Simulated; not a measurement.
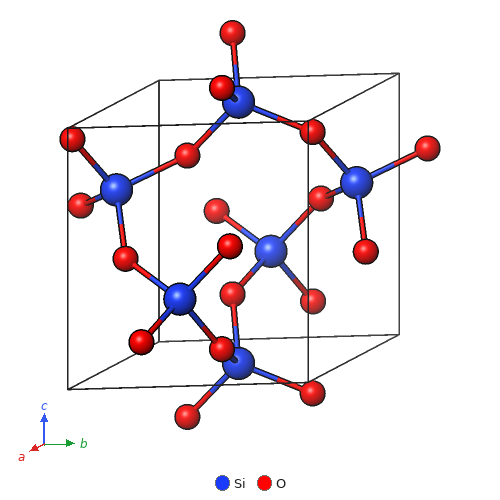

The system is SiO2 (P3_221, No. 154; 9 atoms in the cell); the picture shows the reference structure. 
- The energy is mapped over two homogeneous strains (x along [1 0 0], y along [1 2 0], z along [0 0 1] of the conventional cell).
- The first coordinate is: engineering shear strain xy; the second: equal normal strain along x and y.
- Nothing is relaxed (fractional coordinates fixed).
- The grid has 7 × 7 points; 28 points were computed and 21 follow by symmetry.
- Points are written as (first, second).
- All energies are given in meV/atom relative to the lowest grid point.
- Computed with an electronic-structure code, DFT PBE+D3(BJ), scalar-relativistic, plane waves, PAW. Settings: cutoff 520 eV, k-mesh 6×6×4 in the order of the run's cell vectors, gaussian smearing 0.05 eV, no spin polarisation.

Its coordinates:

```xyz
9
Lattice="4.9175 0.0000 0.0000 -2.4587 4.2587 0.0000 0.0000 0.0000 5.4226" Properties=species:S:1:pos:R:3 pbc="T T T"
Si    2.2928    0.0000    3.6151
Si   -1.1464    1.9856    1.8075
Si    1.3124    2.2731    0.0000
O     0.3374    1.7469    1.1931
O     0.7772    3.6774    4.8082
O    -1.1146    3.0930    3.0006
O     1.3441    1.1656    4.2295
O     2.7961    2.5118    0.6145
O     3.2359    0.5813    2.4220
```

The input of one point:

```yaml
crystal:
  lattice:
    - [4.9174816608, 0.0, 0.0]
    - [-2.4587408304, 4.2586640409, 0.0]
    - [0.0, 0.0, 5.422622495]
  atoms:
    - { symbol: Si, position: [0.4662493943, 0.0, 0.6666666667] }
    - { symbol: Si, position: [0.0, 0.4662493943, 0.3333333333] }
    - { symbol: Si, position: [0.5337506057, 0.5337506057, 0.0] }
    - { symbol: O, position: [0.2737061067, 0.4101938265, 0.220018525] }
    - { symbol: O, position: [0.5898061735, 0.8635122802, 0.8866851916] }
    - { symbol: O, position: [0.1364877198, 0.7262938933, 0.5533518583] }
    - { symbol: O, position: [0.4101938265, 0.2737061067, 0.779981475] }
    - { symbol: O, position: [0.8635122802, 0.5898061735, 0.1133148084] }
    - { symbol: O, position: [0.7262938933, 0.1364877198, 0.4466481417] }
basis:
  ecutwfc: 520.0
kpoints:
  mp_grid: { grid: [6, 6, 4] }
hamiltonian:
  xc: pbe
  pseudopotentials: { kind: paw, paw: { folder: soft_1 } }
  dispersion: d3bj
scf:
  occupations: { method: gaussian, width: 0.05 }
output:
  forces: true
  stress: true
  eigenvalues: true
```

Range: engineering shear strain xy from −30 to 30 %; equal normal strain along x and y from −15 to 15 %.

Q: Predict the map.

A: The lowest grid point is at (0 %, 0 %). No other kind of well shows on this grid. The highest grid point, (−30 %, −15 %), lies 2057 meV/atom above the lowest. Round the minimum the two coordinates are nearly uncoupled. The gap on the k-mesh is 5.8 eV at the lowest point and runs from 2.0 to 7.6 eV over the map.

```tsv
second ↓, first →	−30	−20	−10	0	10	20	30
15	742	629	563	541	563	629	742
10	533	384	297	268	297	384	533
5	422	227	112	75	112	227	422
0	454	199	49	0	49	199	454
−5	684	352	157	93	157	352	684
−10	1186	755	502	419	502	755	1186
−15	2057	1497	1169	1061	1169	1497	2057
```

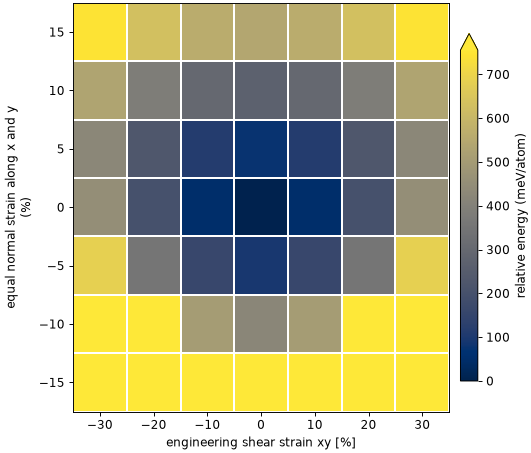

The picture shows one coloured cell a grid point, one colour for all values above the top of the scale.

Time for the 28 points that were run: 16 min on 2 threads of Arm Neoverse N1 (shared host).
